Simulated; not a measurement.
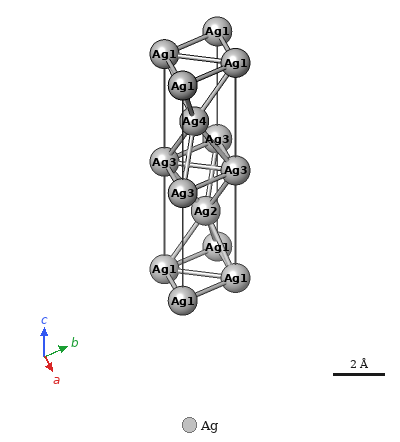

Figure 1. The structure of run 1 (ball-and-stick view of the cell of the calculation, seen at an oblique angle; atoms are numbered from 1 in the order of the input). Near neighbours in the crystal (not all of them lie inside the picture): Ag has 12 Ag at 2.93 to 2.94 Å.

# From Ag to Co

System: Ag (4 atoms in the cell).
Method of run 1: DFT PBE, scalar-relativistic, plane waves, PAW, no spin polarisation.
System of run 2: Co (P6₃/mmc, 4 atoms in the cell).

On run 1: The structure was made by swapping elements on the sites of another compound; it need not be a known phase. On run 2: The structure was made by swapping elements on the sites of another compound; it need not be a known phase. It belongs to a series of runs on one base structure; here: Cu -> Co on all its sites, cell and atoms relaxed. Text and figures count atoms from 1; the logs count them from 0 in places.

**Input, run 1**
```yaml
crystal:
  lattice:
    - [2.9438119908, 0.0, 0.0]
    - [-1.4719059954, 2.5494159679, 0.0]
    - [0.0, 0.0, 9.5565014468]
  atoms:
    - { symbol: Ag, position: [0.0, 0.0, 0.0] }
    - { symbol: Ag, position: [0.3333333333, 0.6666666667, 0.25] }
    - { symbol: Ag, position: [0.0, 0.0, 0.5] }
    - { symbol: Ag, position: [0.6666666667, 0.3333333333, 0.75] }
basis:
  ecutwfc: 420
kpoints:
  mp_grid: { grid: [18, 18, 6] }
hamiltonian:
  xc: pbe
scf:
  occupations: { method: gaussian, width: 0.1 }
output:
  forces: true
  stress: true
  eigenvalues: true
relax:
  adjacent_minimum: "off"
  f_tol: 0.01
  max_steps: 60
  cell: { stress_tol: 0.1 }
```

Launched with:
```bash
dft run input.yaml --threads 1 --pin off --max-ram 2560MiB --backend cpu --events-out ev --progress --plain --runs-dir out
```

Hardware: 1 thread of Arm Neoverse V2, 24 GiB of memory available, shared host.

**Output, shortened to warnings, some set-up lines, iterations and results (run 1)**
```
Basis set: ecut = 420 eV, 1387 PW (Γ), exchange–correlation on 40×40×128 points (8 copies of the dense FFT grid, shifted against one another)
Symmetry: 24 space group operations
k-points: 148 of 1944
Initial density: superposition of atomic densities (neutral atoms: chi_scale 0, normalization atom), corrected by the library's trained network
[...]
SCF iter   1: F=—  HF=-30362.207070 eV  |F-HF|=—  |Δ(HF+E_count)|=         —  Δρ=1.03e-3  dr2=2.94e-4  ethr=1.77e-3  ⟨swp⟩=5.4  Hψ=21629  notcnv=0  defer=162
SCF iter   2: F=—  HF=-30362.208754 eV  |F-HF|=—  |Δ(HF+E_count)|=   1.68e-3  Δρ=6.02e-4  dr2=1.00e-4  ethr=3.87e-7  ⟨swp⟩=2.7  Hψ=13962  notcnv=0  defer=180
SCF iter   3: F=—  HF=-30362.208937 eV  |F-HF|=—  |Δ(HF+E_count)|=   1.83e-4  Δρ=1.10e-4  dr2=1.19e-5  ethr=1.32e-7  ⟨swp⟩=2.0  Hψ=9642  notcnv=0  defer=180
SCF iter   4: F=—  HF=-30362.208850 eV  |F-HF|=—  |Δ(HF+E_count)|=   8.71e-5  Δρ=3.94e-5  dr2=1.26e-6  ethr=1.57e-8  ⟨swp⟩=2.1  Hψ=9633  notcnv=0  defer=180
SCF iter   5: F=—  HF=-30362.208851 eV  |F-HF|=—  |Δ(HF+E_count)|=   2.20e-7  Δρ=9.62e-6  dr2=1.60e-7  ethr=1.66e-9  ⟨swp⟩=2.3  Hψ=9398  notcnv=0  defer=180
[... 17 lines ...]
SCF iter   3: F=—  HF=-30362.209611 eV  |F-HF|=—  |Δ(HF+E_count)|=   2.45e-8  Δρ=1.44e-6  dr2=1.57e-9  ethr=2.38e-11  ⟨swp⟩=2.1  Hψ=9947  notcnv=0
SCF iter   4: F=—  HF=-30362.209611 eV  |F-HF|=—  |Δ(HF+E_count)|=  1.38e-10  Δρ=6.89e-7  dr2=3.20e-10  ethr=2.07e-12  ⟨swp⟩=2.6  Hψ=11200  notcnv=0
SCF iter   5: F=-30362.209611 eV  HF=-30362.209611 eV  |F-HF|=7.28e-12  |Δ(HF+E_count)|=  1.20e-10  Δρ=1.73e-7  dr2=1.55e-11  ethr=1.00e-12  ⟨swp⟩=4.5  Hψ=21619  notcnv=0
SCF 4 converged in 5 iterations: F = -30362.209611 eV  dr2 = 1.55e-11
relax step   4: F+E_penalty+E_count = -30362.20961140 eV  Δ(F+E_penalty+E_count) = +1.200e-4 eV  max|allowed force component| = 9.252e-18 eV/Å  Δτ_max = 0.0000 Å  P = +0.029 …
basis re-selected at this cell: Δ(F+E_penalty+E_count) = +1.200e-4 eV, ΔP = +0.001 GPa vs the last step (what re-selecting the basis moved, of the pressure what is left beyond the Pulay correction that the steps carried, after the strain that the cell walked since its last selection, with what the …
SCF converged after 5 iterations
Free energy (F): -30362.209611 eV
Harris-Foulkes:  -30362.209611 eV  (|F-HF|=7.28e-12)
Internal energy: -30362.202824 eV  (E = F + TS)
E sigma→0 (E₀):  -30362.206218 eV
Entropy (-TS):   -0.006788 eV (-1.697 meV/atom)
Fermi energy:    16.324950 eV
--- Per-component energies (eV) ---
  E_band       = -1003.936692
  E_kinetic    = 2107.984940
  E_local      = -9063.575490  (includes V_loc(G=0)·N_el)
  E_nonlocal   = 320.228284
  E_hartree    = 4108.212772
  E_xc         = -738.879655
  E_vxc        = -938.768890  (∫ρ·V_xc dr)
  E_paw        = -15608.146842  (= ΣΔE_a)
  E_vpaw       = -1646.232732  (= ΣTr[D̂ρ^β])
  E_aug_tail   = 0.001306  (compensation charges beyond the density's cutoff)
  E_ewald      = -11488.028139
  E_smearing   = -0.006788  (= −TS)
  E_closure    = 0.000000  (closes the sum)
  Σ components = -30362.209611   (vs F -30362.209611, Δ=0.00e0)
--- Forces (eV/Å), atoms counted from 1 ---
  atom   1  Ag    -0.00000000     0.00000000    -0.00000000
  atom   2  Ag     0.00000000     0.00000000    -0.00000000
  atom   3  Ag    -0.00000000    -0.00000000     0.00000000
  atom   4  Ag     0.00000000    -0.00000000     0.00000000
  max |Σ_I F_I| component: 6.31e-30 eV/Å
--- Stress (GPa, compression-positive) ---
        0.007533       0.000000       0.000000
       -0.000000       0.007533      -0.000000
        0.000000      -0.000000       0.070934
  P = ⅓ Tr σ = 0.0287 GPa (0.287 kbar)
--- Relaxed structure (3 steps of the walk, 3 accepted, 1 SCFs on fresh bases) ---
  F+E_penalty+E_count = -30362.20961140 eV   max|allowed force component| = 9.252e-18 eV/Å   (the final SCF, on the basis selected at the relaxed cell)
  cell:  # Å, volume = 71.4305 Å³
    - [2.934208735554823, -3.41146298727939e-35, 4.3083743412995774e-20]
[...]
```

For run 2 the input was changed thus:
```diff
-    - [2.9438119908, 0.0, 0.0]
-    - [-1.4719059954, 2.5494159679, 0.0]
-    - [0.0, 0.0, 9.5565014468]
+    - [2.4882538797, 0.0, 0.0]
+    - [-1.2441269399, 2.1548910709, 0.0]
+    - [0.0, 0.0, 8.1291580259]
-    - { symbol: Ag, position: [0.0, 0.0, 0.0] }
-    - { symbol: Ag, position: [0.3333333333, 0.6666666667, 0.25] }
-    - { symbol: Ag, position: [0.0, 0.0, 0.5] }
-    - { symbol: Ag, position: [0.6666666667, 0.3333333333, 0.75] }
+    - { symbol: Co, position: [0.0, 0.0, 0.0], spin: 1.94 }
+    - { symbol: Co, position: [0.3333333333, 0.6666666667, 0.25], spin: 1.96 }
+    - { symbol: Co, position: [0.0, 0.0, 0.5], spin: 1.94 }
+    - { symbol: Co, position: [0.6666666667, 0.3333333333, 0.75], spin: 1.96 }
+  populations: true
+magnetization:
+  spin_polarized: true
```

Predict how the results change.

The total energies belong to different systems, so their difference says nothing on which is more stable or more accurate. The volume per atom goes from 17.86 to 10.88 Å³. With spin allowed, the absolute moment of the cell comes to 7.15 μB. The SCF takes 37 iterations over all geometry steps against 19. On the same kind of shared host run 2 took about 2.1 times as long. The two runs start from different initial densities, which also moves the count.

**Output, shortened to warnings, some set-up lines, iterations and results (run 2)**
```
Basis set: ecut = 420 eV, 825 PW (Γ), exchange–correlation on 36×36×120 points (8 copies of the dense FFT grid, shifted against one another)
Symmetry: 24 space group operations
k-points: 148 of 1944
Initial density: superposition of atomic densities (chi_scale 0.1, normalization cell)
[...]
SCF iter   1: F=—  HF=-20503.355357 eV  |F-HF|=—  |Δ(HF+E_count)|=         —  Δρ=9.33e-2 (↑4.22e-2 ↓9.33e-2)  dr2=4.56e0  dr2_m=2.97e-1  M=7.157 μB ∫|m|=7.454 μB  β_m=0.30  …
SCF iter   2: F=—  HF=-20501.962726 eV  |F-HF|=—  |Δ(HF+E_count)|=    1.39e0  Δρ=3.71e-2 (↑1.38e-2 ↓3.71e-2)  dr2=3.11e-1  dr2_m=2.20e-1  M=7.140 μB ∫|m|=7.513 μB  β_m=0.36  …
SCF iter   3: F=—  HF=-20503.124083 eV  |F-HF|=—  |Δ(HF+E_count)|=    1.16e0  Δρ=1.82e-2 (↑1.82e-2 ↓9.93e-3)  dr2=2.86e-2  dr2_m=6.30e-2  M=7.001 μB ∫|m|=7.480 μB  β_m=0.56  …
SCF iter   4: F=—  HF=-20504.272842 eV  |F-HF|=—  |Δ(HF+E_count)|=         —  Δρ=1.76e-2 (↑8.58e-3 ↓1.76e-2)  dr2=1.39e-1  dr2_m=1.88e-2  M=6.663 μB ∫|m|=7.235 μB  β_m=0.56  …
SCF iter   5: F=—  HF=-20504.526126 eV  |F-HF|=—  |Δ(HF+E_count)|=   2.53e-1  Δρ=7.76e-3 (↑4.49e-3 ↓7.76e-3)  dr2=1.61e-2  dr2_m=1.18e-2  M=6.589 μB ∫|m|=7.190 μB  β_m=0.70  …
[... 35 lines ...]
SCF iter   6: F=—  HF=-20504.598782 eV  |F-HF|=—  |Δ(HF+E_count)|=  5.09e-11  Δρ=2.17e-7 (↑2.17e-7 ↓1.85e-7)  dr2=4.57e-12  dr2_m=1.17e-11  M=6.519 μB ∫|m|=7.152 μB  β_m=0.80 …
SCF iter   7: F=—  HF=-20504.598782 eV  |F-HF|=—  |Δ(HF+E_count)|=  3.64e-11  Δρ=1.48e-7 (↑1.10e-7 ↓1.48e-7)  dr2=7.31e-12  dr2_m=6.17e-12  M=6.519 μB ∫|m|=7.152 μB  β_m=0.88 …
SCF iter   8: F=-20504.598782 eV  HF=-20504.598782 eV  |F-HF|=3.64e-12  |Δ(HF+E_count)|=  1.09e-11  Δρ=1.33e-7 (↑9.14e-8 ↓1.33e-7)  dr2=1.20e-11  dr2_m=1.43e-12  M=6.519 μB …
SCF 4 converged in 8 iterations: F = -20504.598782 eV  dr2 = 1.20e-11
relax step   4: F+E_penalty+E_count = -20504.59878221 eV  Δ(F+E_penalty+E_count) = +8.022e-5 eV  max|allowed force component| = 7.879e-18 eV/Å  Δτ_max = 0.0000 Å  P = -0.008 …
basis re-selected at this cell: Δ(F+E_penalty+E_count) = +8.022e-5 eV, ΔP = -0.003 GPa vs the last step (what re-selecting the basis moved, of the pressure what is left beyond the Pulay correction that the steps carried, after the strain that the cell walked since its last selection, with what the …
SCF converged after 8 iterations
Magnetization: 6.5188 μB (37.2594 up, 30.7406 down)
Absolute magnetization: 7.1546 μB (∫|ρ↑−ρ↓|, with the PAW one-centre terms)
Spin contamination: 0.1102 ħ² per cell (⟨S²⟩ above its minimum at these occupations)
Per-site moments (μB) at R_I (Å): [(1.6930295706320426, 1.0240752652594285), (1.7117309539091818, 1.0240752652594285), (1.6930295706320424, 1.0240752652594285), (1.7117309539091818, 1.0240752652594285)]
Free energy (F): -20504.598782 eV
Harris-Foulkes:  -20504.598782 eV  (|F-HF|=3.64e-12)
Internal energy: -20504.582025 eV  (E = F + TS)
E sigma→0 (E₀):  -20504.590404 eV
Entropy (-TS):   -0.016757 eV (-4.189 meV/atom)
Fermi energy:    18.709124 eV
--- Per-component energies (eV) ---
  E_band       = -979.838935
  E_kinetic    = 1814.129934
  E_local      = -11343.590046  (includes V_loc(G=0)·N_el)
  E_nonlocal   = 1816.301168
  E_hartree    = 4753.808966
  E_xc         = -635.968610
  E_vxc        = -820.672217  (∫ρ·V_xc dr)
  E_paw        = -6060.390118  (= ΣΔE_a)
  E_vpaw       = -1953.625774  (= ΣTr[D̂ρ^β])
  E_aug_tail   = 0.000340  (compensation charges beyond the density's cutoff)
  E_ewald      = -10848.873658
  E_smearing   = -0.016757  (= −TS)
  E_closure    = -0.000000  (closes the sum)
  Σ components = -20504.598782   (vs F -20504.598782, Δ=0.00e0)
--- Forces (eV/Å), atoms counted from 1 ---
  atom   1  Co    -0.00000000     0.00000000     0.00000000
  atom   2  Co     0.00000000    -0.00000000    -0.00000000
  atom   3  Co    -0.00000000     0.00000000     0.00000000
  atom   4  Co     0.00000000     0.00000000     0.00000000
  max |Σ_I F_I| component: 9.25e-18 eV/Å
--- Stress (GPa, compression-positive) ---
       -0.009305       0.000000       0.000000
        0.000000      -0.009305       0.000000
        0.000000       0.000000      -0.006370
  P = ⅓ Tr σ = -0.0083 GPa (-0.083 kbar)
--- Relaxed structure (3 steps of the walk, 3 accepted, 1 SCFs on fresh bases) ---
[...]
```

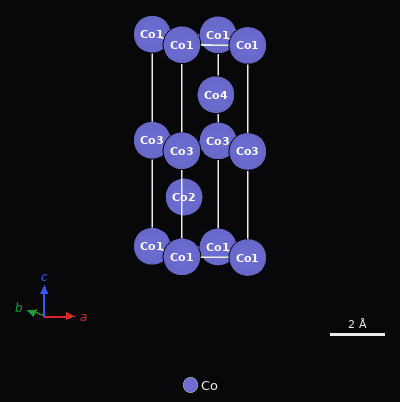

Figure 2. The input structure of run 2 (spheres-only view of the cell of the calculation, seen slightly off an axis; atoms are numbered from 1 in the order of the input).

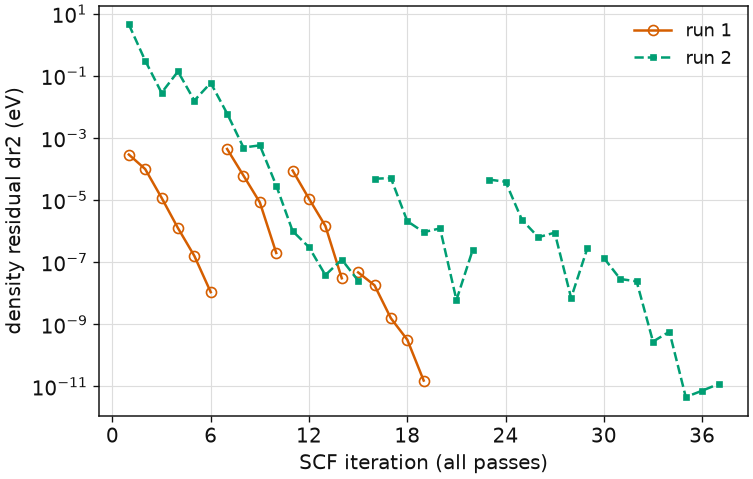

Figure 3. Convergence of the two runs: density residual dr2 against the SCF iteration. A break in a curve parts two SCF passes. Run 1 takes 19 iterations in all, and run 2 takes 37.

**The two runs side by side**

```csv
quantity,run 1,run 2
outcome,converged,converged
free energy per atom (eV),−7590.5524,−5126.1497
"energy per atom, smearing taken to zero (eV)",−7590.5516,−5126.1476
gap on the mesh (eV),0.00,0.00
pressure (GPa),0.03,−0.01
volume per atom (Å³),17.86,10.88
largest force (eV/Å),0.000,0.000
SCF iterations,19,37
irreducible k-points,148,148
net moment of the cell (μB),–,6.52
absolute moment of the cell (μB),–,7.15
wall time (shared host),74 s,2.6 min
```
